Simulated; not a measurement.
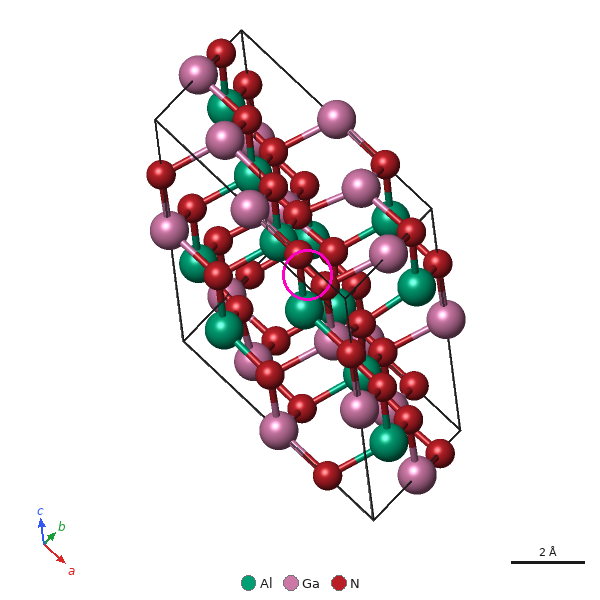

The figure gives a ball-and-stick picture of the atoms, viewed slightly off an axis. Atoms at the boundary of the supercell (the box) are drawn once for each face, edge or corner they touch. The host is AlGaN₂, in a cell of 32 sites, and the cell carries a charge of -2. A ring marks the defect's site.

> Where does the cell differ from the host, and how?

A gallium vacancy. Around the empty site lie four N at about 2.1 Å.

All computed values are from DFT PBE, scalar-relativistic, plane waves, PAW. Settings: a basis cut at 420 eV, Brillouin-zone sampling on a 2×2×2 mesh, Gaussian smearing of 0.01 eV, collinear spins.

> Does the defect carry a magnetic moment?

Yes, 1.0 μB in the cell.

The atoms were relaxed in the host's cell with DFT PBE, scalar-relativistic, plane waves, PAW.

The PBE relaxation behind this (31 atoms in its input) took 37 s (wall time) on 4 threads of Intel Xeon Platinum 8581C (Emerald Rapids), with a peak memory of 1.3 GiB. The machine was shared, and the program was a development build.
